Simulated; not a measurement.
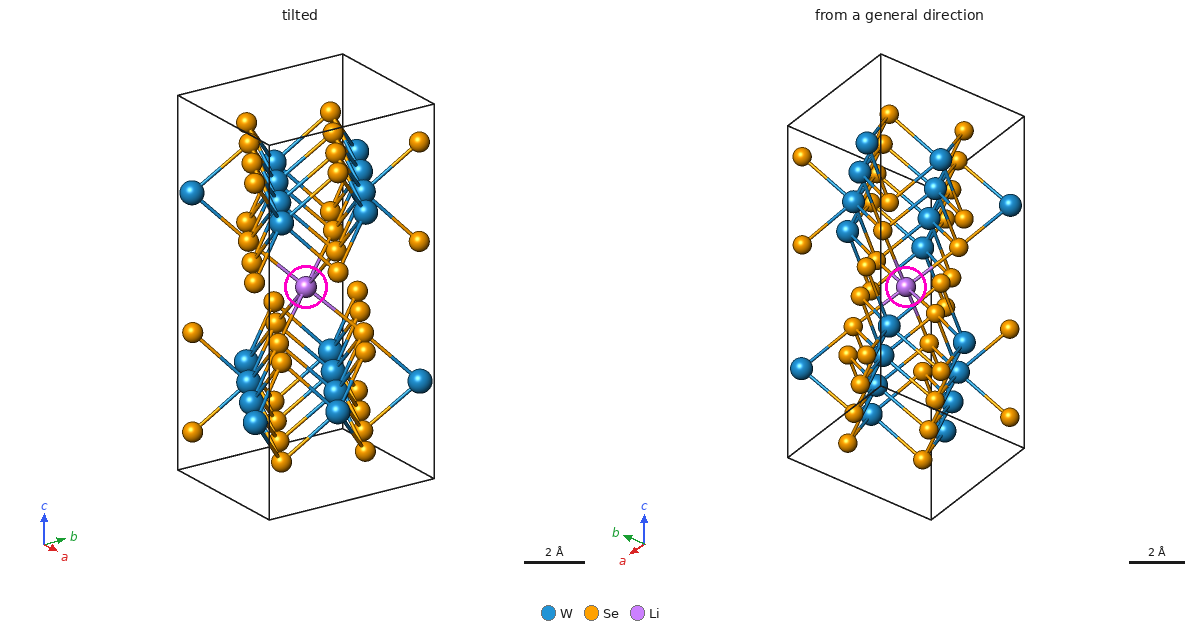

Ball-and-stick drawing of the structure, looking slightly off an axis and from a general direction. Atoms at the boundary of the supercell (the box) are drawn once for each face, edge or corner they touch. The host is WSe₂, in a cell of 42 sites, and the cell is neutral. A ring marks the defect's site.

### Where does the cell differ from the host, and how?

An interstitial lithium atom. It is bonded to six Se in a distorted octahedral arrangement at about 2.5 Å. Some metal-metal contacts may not be counted.

The atoms were relaxed in the host's cell with the program, DFT PBE+D3(BJ), scalar-relativistic, plane waves, PAW.

Timing: the PBE+D3(BJ) relaxation behind this (43 atoms in its input) took 7.3 min of wall time on 4 threads of AMD EPYC 7B13 (Zen 3), with a peak memory of 6 GiB. The machine was shared with other jobs. The program was a development build.
